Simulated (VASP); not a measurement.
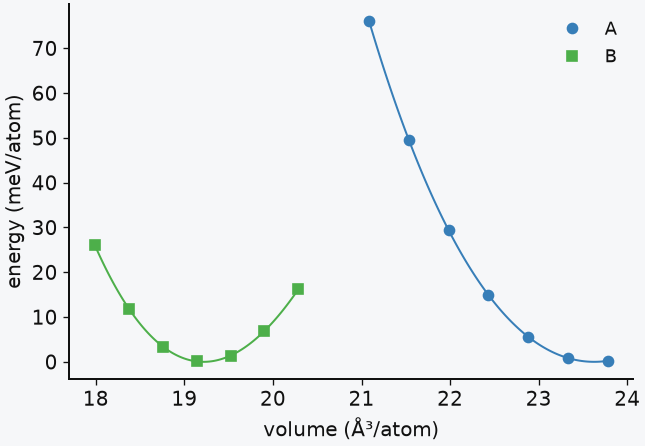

The figure compares two calculations of the energy against volume, each curve from its own zero. The first is for TiS₂, space group P-3m1 (No. 164).

The cell holds 3 atoms.

Computed with VASP 6.6.1: plane-wave DFT, no spin polarisation; energies at scaled volumes of the given cell, shape and fractions fixed, counted from the fit's minimum, third-order Birch-Murnaghan fit. Level: PBE.

| setting | value |
| --- | --- |
| k mesh | 9×9×5 |
| occupations | Fermi–Dirac |
| smearing width | 0.05 eV |
| potentials | VASP PAW PBE potentials, recommended |
| wave cutoff | 520 eV |

In the second, Ti is replaced by Sn on all its sites, which gives SnS₂ in the same structure. The second calculation uses k mesh 8×8×5.

> Which of A and B is the second calculation, and what did the change do?

A. The equilibrium volume rises from 19.22 to 23.63 Å³/atom (+23 %) and the bulk modulus falls from 95.4 to 71.9 GPa (−25 %).

For both, limits of the calculation: shape and atomic fractions are frozen while scaling, which makes layered, chain and framework solids too stiff.

V0 and the bulk modulus come from third-order Birch–Murnaghan fits.

Wall time of the runs with 3 atoms in the input: PBE single point (2 runs), 35 to 49 s each; PBE equation of state (14 runs), 38 s to 6.4 min each. They ran on one MPI rank of Intel Xeon Platinum 8488C (Sapphire Rapids). Launch command: `mpirun -np 1 vasp_std > vasp.out`. The times give a sense of scale, and aren't a controlled comparison. The hosts were shared with other jobs.
